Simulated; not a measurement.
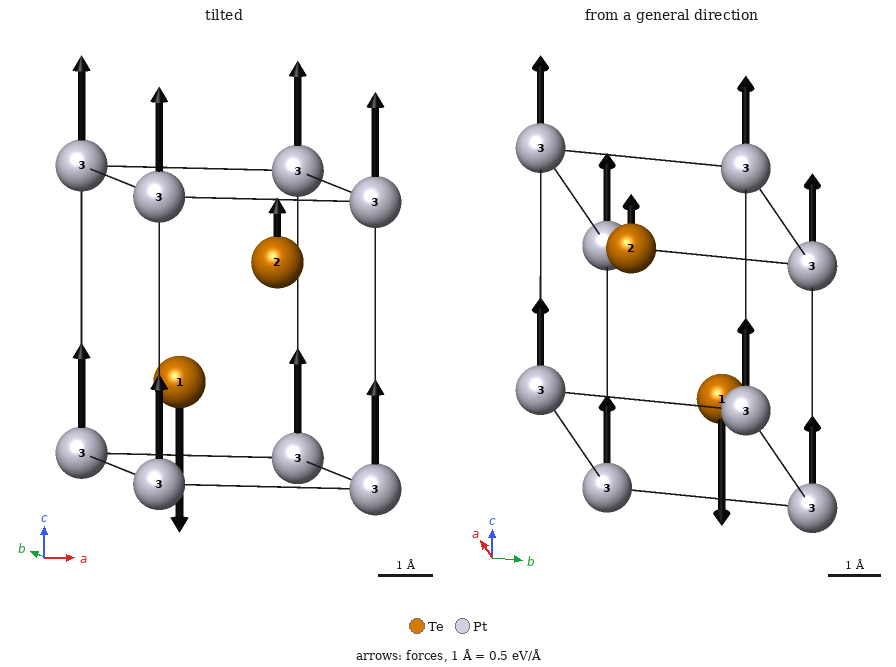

The figure gives a spheres-only picture of the atoms, viewed slightly off an axis and from a general direction. The parallelepiped is the simulation cell. The arrows are the computed forces on the atoms.

System: Te2Pt. Setup: unnamed code, DFT PBE, spin-orbit coupling, plane waves, PAW; plane-wave cutoff 420 eV, a 10×10×6 mesh of k-points, Gaussian smearing of 0.05 eV, no moments seeded, so the run stays non-magnetic, spinor wavefunctions.

Question: Are the forces small enough to call this converged?

Answer: No. The atoms still feel forces of up to about 1.2 eV/Å, far above a usual threshold of 0.01 to 0.03 eV/Å.

Question: Where does the largest force act?

Answer: Te1, about 1.2 eV/Å.

Question: How big are the forces on each element on average?

Answer: Mean magnitudes: about Te 0.79 eV/Å, Pt 0.81 eV/Å.

Starting structure: a structure as deposited in the Crystallography Open Database. The cell was then strained or its atoms displaced on purpose. The program was used for an electronic-structure calculation on it.

Cost: the PBE single point with spin-orbit coupling behind this (3 atoms in its input) needed 28 s of wall time on 4 threads of Arm Neoverse V2, with a peak memory of 1 GiB. The host was shared with other jobs. The program was a development build.
